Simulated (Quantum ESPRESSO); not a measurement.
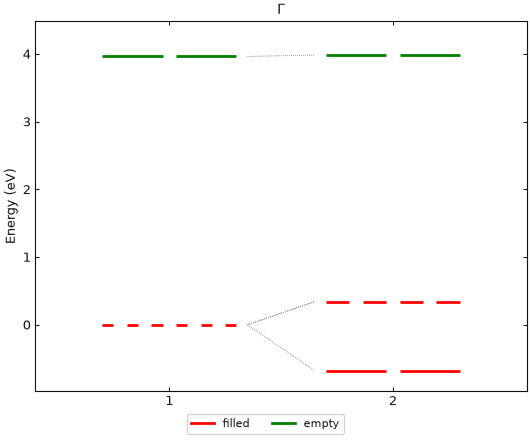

Levels at Γ, each bar one state with spin counted. Zero is the valence top without spin-orbit coupling, and the two sets are aligned on the mean of the six top valence states at Γ.

System: rocksalt KI, space group Fm-3m (No. 225), 2 atoms in the primitive cell; cubic a = 7.066 Å. Run without spin-orbit coupling: PBE, PseudoDojo 0.4.1 SR PBE standard, 7×7×7 k mesh, 1007 eV cutoff, Fermi-Dirac smearing of 0.05 eV (Quantum ESPRESSO). Run with it: PBE, PseudoDojo 0.4 FR PBE standard, 7×7×7 k mesh, 1007 eV cutoff, Methfessel-Paxton smearing of 0.1 eV (Quantum ESPRESSO 7.5). Neither carries moments.

Which column includes spin-orbit coupling?

Column 2: it splits levels that are degenerate in column 1.

How does spin-orbit coupling split the valence top at Γ?

The threefold valence top at Γ (six states with spin) splits into a fourfold level on top and a twofold one 1.02 eV below it, the split-off level.

What happens to the direct gaps?

The vertical gap goes from 3.96 to 3.64 eV at Γ. A third of the splitting is 0.34 eV, which accounts for the change at Γ: the fourfold level rises by about that much.

And the smallest gap over all k points computed?

It narrows from 3.96 eV (valence top at Γ, conduction bottom at Γ) to 3.64 eV.

The two runs use different potential files, which adds a little to the differences. LDA, GGA and most meta-GGA functionals understate gaps.

Wall-clock times with 2 atoms in the input: PBE single point with spin-orbit coupling, 2.5 min on one thread of Arm Neoverse V2; PBE band structure, 3.3 min on one thread of Arm Neoverse V1. Each time covers all that its run computed. The hosts were shared with other jobs, which can slow a run.
